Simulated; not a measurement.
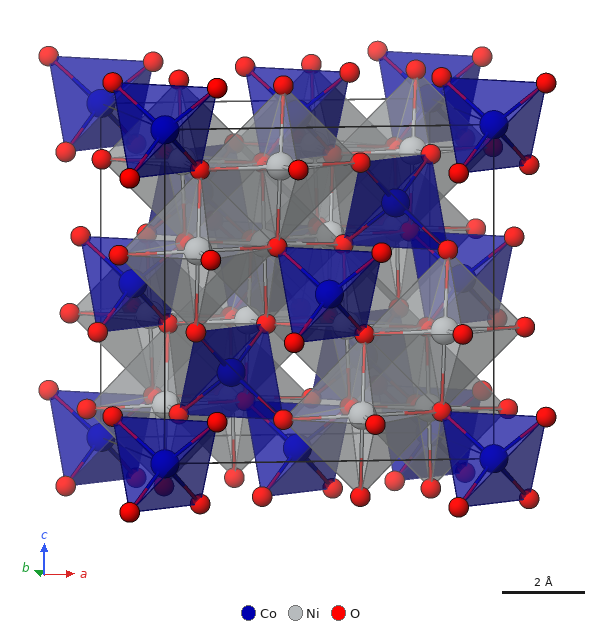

This is crystalline CoNi2O4 (set up in Fd-3m). A polyhedral model of the conventional cell (4 times the calculation's cell), seen from a free direction. Lengths and directions refer to the drawn axes.

Level of theory: DFT PBE, scalar-relativistic, plane waves, PAW. Settings: plane-wave cutoff 420 eV; k-point mesh 8 × 8 × 8; occupations gaussian; smearing width 0.1 eV; collinear spin.

The variant: The volume is changed by +6.0 %. The atoms are relaxed in that cell.

What does the calculation give for the changed structure?

Answer. The drawn cell changes as follows: a = b = c 8.174 → 8.335 Å (+2.0 %); the volume changes by +6.0 %. The atoms keep their places relative to the cell (all moves are under 0.005 Å). Near-neighbour distances before and after: Co–O 1.882 → 1.922 Å, Ni–O 1.981 → 2.018 Å. The space group stays Fd-3m (No. 227). The energy rises by 19.1 meV per atom. The pressure goes from 0.0 to −9.9 GPa. The absolute magnetisation per cell goes from 9.26 to 9.64 μB (net moment 2.00 and 2.00 μB).

Drawn alike, the variant:

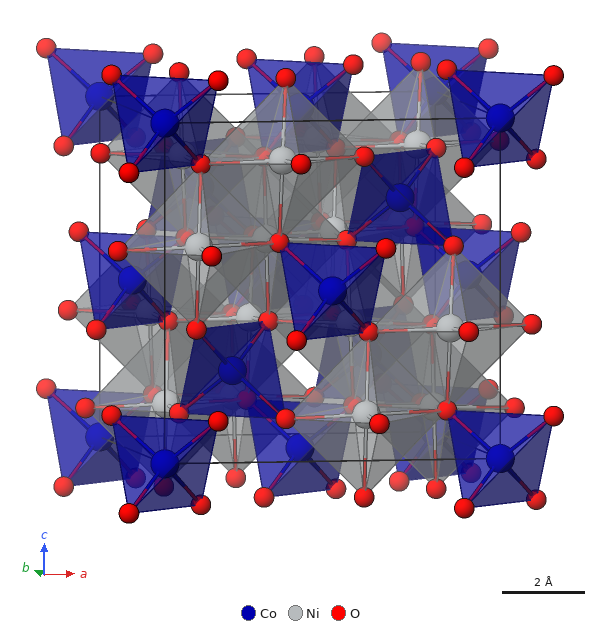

Run times: of two timed runs behind this (inputs of 14 atoms), the shorter needed 77 s of wall time and the longer 78 s, on 4 threads of Arm Neoverse V1. Of these: PBE relaxation, 78 s. Launch command: `dft run input.yaml --threads 4 --pin off --max-ram 9216MiB --backend cpu --events-out ev --progress --plain --runs-dir out`. The hosts were shared with other jobs. The program was a development build.
